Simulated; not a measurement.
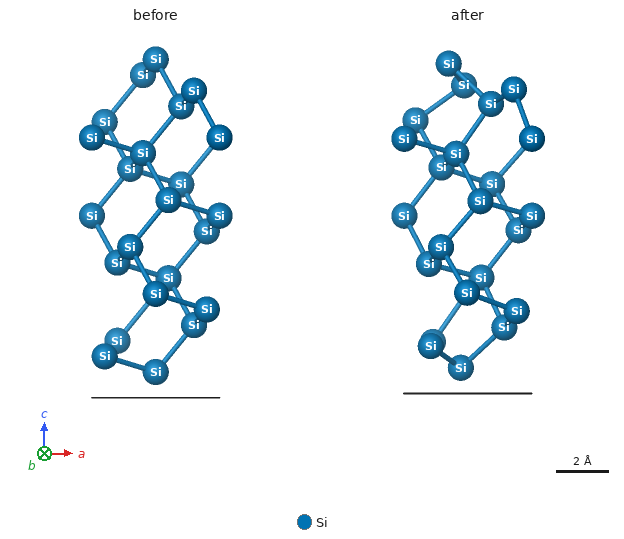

The structure of a slab of composition Si (cut from the Fd-3m phase) before (left) and after (right) a relaxation, at one scale.

The picture is a ball-and-stick view of the cell of the calculation, outlined in the plane, without the vacuum (origin shifted), seen along the b axis.

Case: (2 1 0) slab, atoms relaxed. The slab is the (2 1 0) face of Si.

All numbers below come from DFT PBEsol, scalar-relativistic, plane waves, PAW. Settings: plane-wave cutoff 420 eV; k-point mesh 7 × 6 × 1; occupations gaussian; smearing width 0.05 eV; no spin polarisation; dipole correction; atoms relaxed in a fixed cell; force threshold 0.02 eV/Å; at most 60 steps.

### What changed between the two?

After 7 accepted moves (8 points after the start) the energy has fallen by 2.410 eV per cell of the calculation. Largest force component: 0.84 eV/Å at the start, 0.0079 eV/Å at the end. The line search rejected the trial step at point 5 of the run, counted from 0. The largest moves relative to the structure's centre, 0.82 Å, are those of Si atoms. The cell stays as it was. Some distances before and after: Si–Si 3.842 → 2.718 Å, Si–Si 2.353 → 2.530 Å, Si–Si 2.353 → 2.422 Å, Si–Si 2.353 → 2.399 Å. Bond angles that change, for instance: Si–Si–Si 109.5° → 142.5°, Si–Si–Si 109.5° → 83.6°, Si–Si–Si 109.5° → 88.0°.

Time and hardware: the PBEsol relaxation behind this (21 atoms in its input) took 15 min (wall time) on 2 threads of Arm Neoverse V2, with a peak memory of 1.8 GiB. Launch command: `dft run input.yaml --threads 2 --pin off --max-ram 5120MiB --backend cpu --events-out ev --progress --plain --runs-dir out`. The host was shared with other jobs. The program was a development build.
